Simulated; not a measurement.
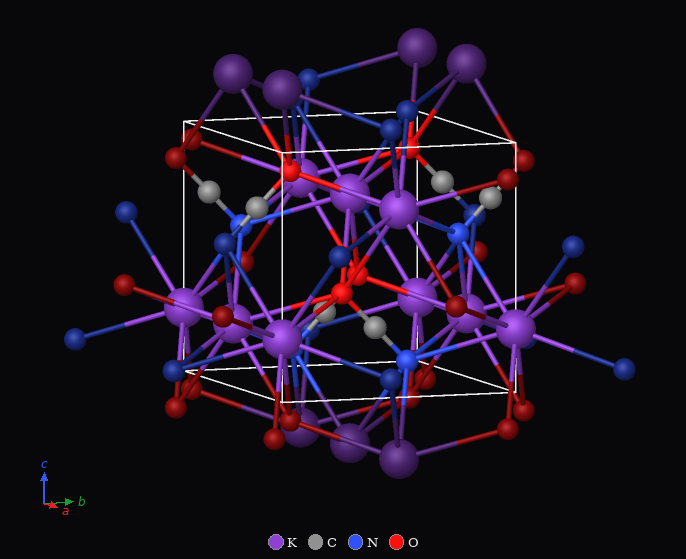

The crystal in a ball-and-stick representation, seen slightly off an axis. The outline marks the conventional unit cell. Bonds that leave the box are completed with the atoms at their other ends, in fainter colours.

KCNO, space group Ima2 (No. 46), a = 6.934 Å, b = 6.030 Å, c = 6.095 Å, α = 90.00°, β = 90.00°, γ = 90.00°. The model was built from a structure listed in the Materials Project. Earlier steps of the study, as a rule a relaxation of our own, may have changed the cell and positions, so they can lie some per cent off the listed ones. The program was used for an electronic-structure calculation on it.

This one geometry was computed with an electronic-structure code (DFT, plane waves, PAW) at four levels of theory: r2SCAN, PBE0, PBE and HSE06. It was relaxed beforehand with r2SCAN.

> Which level gives the highest pressure at this volume, and what does that say about its equilibrium volume?

Highest: PBE (3.0 GPa), which points to the largest equilibrium volume. Lowest, with the smallest volume: r2SCAN (0.0 GPa), PBE0 (-0.1 GPa) and HSE06 (0.0 GPa). Levels within 0.5 GPa of each other can't be told apart.

> How does the band gap change with the level of theory?

PBE: a gap of 4.93 eV, indirect; r2SCAN: a gap of 5.42 eV, indirect; HSE06: a gap of 6.36 eV, indirect; PBE0: a gap of 7.13 eV, indirect.

> Collect the results in a table.

| level | cutoff (eV) | k-mesh of the run's cell | gap (eV) | pressure (GPa) |
| --- | --- | --- | --- | --- |
| r2SCAN | 500 | 6×6×6 | 5.42 | 0.0 |
| PBE0 | 420 | 4×4×4 | 7.13 | -0.1 |
| PBE | 420 | 6×6×6 | 4.93 | 3.0 |
| HSE06 | 420 | 4×4×4 | 6.36 | 0.0 |

Gaps are taken on the k-mesh, the band path or extra points of each run.

Wall time of the runs with 8 atoms in the input: PBE band structure, 4.6 s; r2SCAN single point, 5.8 s; HSE06 single point, 47 s; PBE0 single point, 48 s. They ran on 4 threads of Intel Xeon 6975P-C (Granite Rapids). Launch command: `dft run input.yaml --threads 4 --pin off --max-ram 5529MiB --backend cpu --events-out ev --progress --plain --runs-dir out`. This isn't a like-for-like benchmark. The hosts were shared, so the times are rough. The program was a development build.
